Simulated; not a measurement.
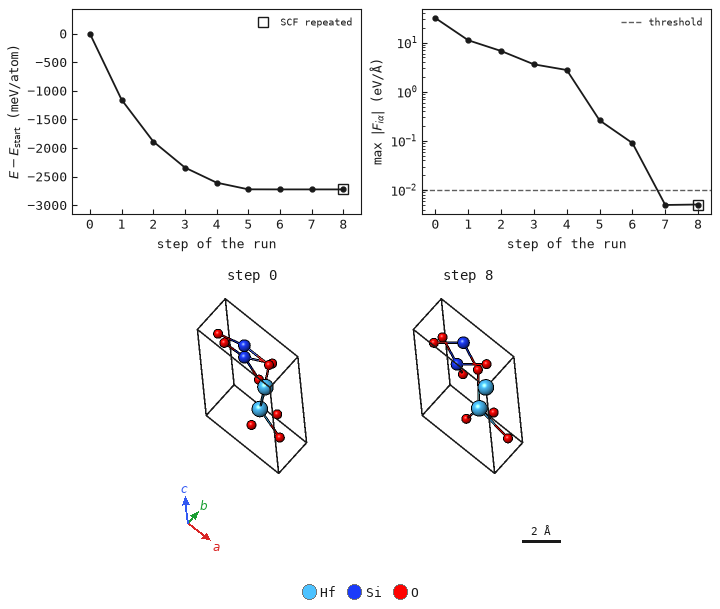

First and last geometry of a relaxation of solid HfSiO4 (set up in P1), with the history of the run. A ball-and-stick model of the cell of the calculation, reduced to other axes, seen slightly off an axis. Lengths and directions refer to the drawn axes.

Case: all atoms moved at random, sigma 0.4 Å for each component, cell strained at random, sigma 0.03; relaxed back.

Method: DFT PBE, scalar-relativistic, plane waves, PAW. (plane-wave cutoff 420 eV; k-point mesh 6 × 6 × 6; occupations gaussian; smearing width 0.05 eV; no spin polarisation; atoms relaxed in a fixed cell; force threshold 0.01 eV/Å; at most 80 steps)

Q: Read the history and describe the run.

A: It converged. After 7 accepted moves (8 points after the start) the energy has fallen by 2724 meV per atom. The largest force component goes from 32 to 0.0051 eV/Å. 1 step only repeated the SCF at the same geometry. The largest move is that of an O atom, 0.79 Å roughly along [−3 −1 −1]. By element the largest moves are O 0.79 Å, Hf 0.70 Å, Si 0.48 Å. The cell stays as it was. Among the contacts that change: Hf–O 3.348 → 2.125 Å, O–Si 2.580 → 1.659 Å, Hf–O 1.532 → 2.363 Å, Hf–Hf 2.814 → 3.641 Å. New near contacts form, among them: Hf–O (2.73 → 2.12 Å), Hf–O (2.75 → 2.09 Å), Hf–O (3.35 → 2.12 Å), O–Si (2.58 → 1.66 Å). Among the angles between lasting bonds that change: Hf–O–Si 155.1° → 101.3°, O–Si–O 161.3° → 117.4°, O–Si–O 157.3° → 114.5°. The space group (tolerance 0.01 Å) goes from P1 (No. 1) to P-1 (No. 2). The run took 13 min on 2 threads of Arm Neoverse V2, on a shared host, peak memory 0.93 GiB.

```
step  E − E(0), meV/atom  largest force component, eV/Å                         note
   0                0.00                        31.5248                             
   1            -1155.19                        11.1517                             
   2            -1886.22                         6.7476                             
   3            -2341.90                         3.6094                             
   4            -2605.71                         2.7684                             
   5            -2722.33                         0.2614                             
   6            -2723.55                         0.0901                             
   7            -2723.61                         0.0050                             
   8            -2723.61                         0.0051  same geometry, SCF repeated
```
